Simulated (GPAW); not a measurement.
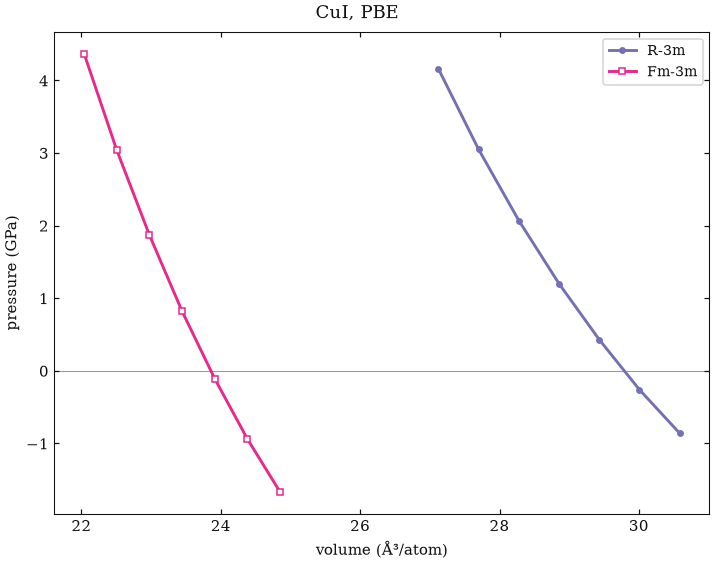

Calculation (GPAW 26.7.0): PAW DFT in plane waves, on a grid or in atomic orbitals, no spin polarisation; energies at scaled volumes of the given cell, shape and fractions fixed, counted from the fit's minimum, third-order Birch-Murnaghan fit. Level: PBE.

occupations Fermi–Dirac; smearing width 0.05 eV; potentials GPAW PAW data sets (gpaw data 1.2.1); wave cutoff 600 eV.

Caption: Pressure against volume, with one curve for each structure, for CuI.

Settings that differ: R-3m: k mesh 7×7×7; Fm-3m: k mesh 8×8×8.

The fitted equilibrium volumes, smallest first, are Fm-3m 23.898, R-3m 29.837 Å³/atom. The fitted bulk moduli, smallest first, are R-3m 34.6, Fm-3m 44.9 GPa. For R-3m, the pressure falls from 4.16 GPa at volume 27.12 Å³/atom to −0.86 GPa at 30.59 Å³/atom, and changes sign near 29.79 Å³/atom. For Fm-3m, the pressure falls from 4.37 GPa at volume 22.04 Å³/atom to −1.67 GPa at 24.85 Å³/atom, and changes sign near 23.86 Å³/atom.

Keep in mind: shape and atomic fractions are frozen while scaling, which makes layered, chain and framework solids too stiff.

Input of one of the runs behind the figure:
```
from ase.eos import EquationOfState
from ase.io import Trajectory, read
from ase.units import GPa
from gpaw import GPAW, PW

atoms = read('CuI.xyz')

traj = Trajectory('eos.traj', 'w')
volumes, energies = [], []
for x in [0.94, 0.96, 0.98, 1.0, 1.02, 1.04, 1.06]:
    a = atoms.copy()
    a.set_cell(atoms.cell * x**(1 / 3), scale_atoms=True)
    calc = GPAW(mode=PW(600),
                xc='PBE',
                kpts={'size': (8, 8, 8), 'gamma': True},
                occupations={'name': 'fermi-dirac', 'width': 0.05},
                nbands=19,
                convergence={'density': 1e-05, 'energy': 1e-05},
                maxiter=150,
                txt=f'eos-{x:.2f}.txt')
    a.calc = calc
    energies.append(a.get_potential_energy(force_consistent=True))
    volumes.append(a.get_volume())
    p = -a.get_stress()[:3].mean() / GPa
    calc.write(f'eos-{x:.2f}.gpw')
    traj.write(a)
    print(f'{x:.2f} {volumes[-1]:10.4f} A^3 {energies[-1]:14.6f} eV {p:9.3f} GPa', flush=True)

v0, e0, B = EquationOfState(volumes, energies, eos='birchmurnaghan').fit()
print(f'V0 = {v0:.4f} A^3, E0 = {e0:.6f} eV, B0 = {B / GPa:.2f} GPa')
```

Launched with:
```bash
OMP_NUM_THREADS=1 python run.py
```

Run times: of two timed runs behind this (PBE equation of state; inputs of 2 to 4 atoms), the shorter needed 3.9 min of wall time and the longer 18 min, on one thread of Arm Neoverse N1 or Intel Xeon Platinum 8488C (Sapphire Rapids). The hosts were shared with other jobs.
